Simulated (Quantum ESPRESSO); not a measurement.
SiO₂: single-point calculation (part 3 of 3)

SiO₂ (Imma, 12 atoms in the cell); Kohn-Sham DFT of a periodic cell, PBE, SSSP 1.3 efficiency PBE, no spin polarisation (Quantum ESPRESSO 7.5); cutoff 748.31 eV, 6×6×6 k-mesh, fermi-dirac of 0.05 eV. The structure derives from a Materials Project entry. The volume is scaled by 1.06.

Geometry of the input (Å; fractional positions):
```
-2.6748  4.8704  4.5288
2.6748  -4.8704  4.5288
2.6748  4.8704  -4.5288
Si 0.2603  0.8449  0.4154
Si 0.0705  0.1551  0.9154
Si 0.7397  0.1551  0.5846
Si 0.9295  0.8449  0.0846
O  0.5000  0.0000  0.5000
O  0.0000  0.0000  0.0000
O  0.7932  0.0000  0.2932
O  0.2068  0.5000  0.2068
O  0.2068  -0.0000  0.7068
O  0.7932  0.5000  0.7932
O  0.8693  0.1193  0.7500
O  0.1307  0.8807  0.2500
```

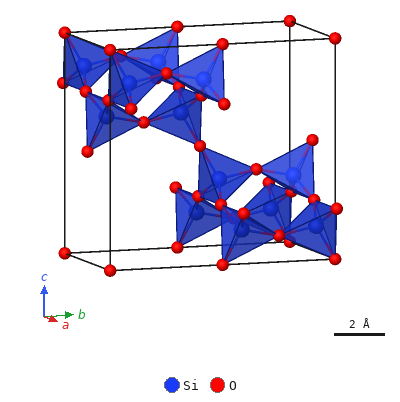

**Figure 1.** The input geometry (polyhedral view of the cell 2 times as large as that of the calculation, set on its symmetry axes, seen slightly off an axis; polyhedra are completed across the faces of the cell).

### What the program printed, continued
```
   -19.7255 -19.6959 -19.2610 -18.2174 -18.2127 -18.1966 -18.1889 -18.1853
   -10.6350  -8.4770  -7.5439  -7.4783  -6.6520  -6.2196  -6.0462  -6.0391
    -4.0292  -3.8577  -3.5859  -3.4757  -3.0620  -2.8988  -2.7986  -2.7039
    -2.5240  -2.4758  -2.3662  -2.1519  -1.3997  -1.1060  -1.0756  -0.9130
     6.0884   6.3070   6.6525   6.7232   7.5845   7.8348   7.8808   9.0161
     9.1683   9.2762   9.5075

     the Fermi energy is     2.7001 ev

!    total energy              =    -380.30120704 Ry
     estimated scf accuracy    <          8.0E-10 Ry
     smearing contrib. (-TS)   =      -0.00000000 Ry
     internal energy E=F+TS    =    -380.30120704 Ry

     The total energy is F=E-TS. E is the sum of the following terms:
     one-electron contribution =    -296.73085957 Ry
     hartree contribution      =     175.00693123 Ry
     xc contribution           =     -85.48517917 Ry
     ewald contribution        =     -97.12663533 Ry
     one-center paw contrib.   =     -75.96546420 Ry

     convergence has been achieved in  12 iterations

     Forces acting on atoms (cartesian axes, Ry/au):

     atom    1 type  1   force =     0.00000000   -0.00617867   -0.00199961
     atom    2 type  1   force =     0.00000000   -0.00617867    0.00199961
     atom    3 type  1   force =    -0.00000000    0.00617867    0.00199961
     atom    4 type  1   force =    -0.00000000    0.00617867   -0.00199961
     atom    5 type  2   force =     0.00000000    0.00000000    0.00000000
     atom    6 type  2   force =     0.00000000   -0.00000000   -0.00000000
     atom    7 type  2   force =    -0.00000000    0.00536081   -0.00000000
     atom    8 type  2   force =    -0.00000000   -0.00536081    0.00000000
     atom    9 type  2   force =    -0.00000000   -0.00536081   -0.00000000
     atom   10 type  2   force =     0.00000000    0.00536081   -0.00000000
     atom   11 type  2   force =     0.00000000    0.00000000    0.00343976
     atom   12 type  2   force =    -0.00000000   -0.00000000   -0.00343976

     Total force =     0.017530     Total SCF correction =     0.000026

     Computing stress (Cartesian axis) and pressure

          total   stress  (Ry/bohr**3)                   (kbar)     P=      -37.72
  -0.00025624   0.00000000  -0.00000000          -37.69        0.00       -0.00
   0.00000000  -0.00025025   0.00000000            0.00      -36.81        0.00
   0.00000000   0.00000000  -0.00026279            0.00        0.00      -38.66

=------------------------------------------------------------------------------=
   JOB DONE.
=------------------------------------------------------------------------------=
```

### Key numbers

```csv
quantity,value
outcome,converged
space group (tolerance 0.01 Å),Imma (74)
electrons treated,64
free energy,−5174.2615 eV
Fermi energy,2.700 eV
gap on the k-point mesh,5.23 eV
pressure,−3.77 GPa
largest force (length of the vector),0.167 eV/Å
hardware,"2 threads of Arm Neoverse V1, 24 GiB of memory available, shared host"
wall time,5.7 min (CPU time 11 min)
peak memory,1.4 GiB
```
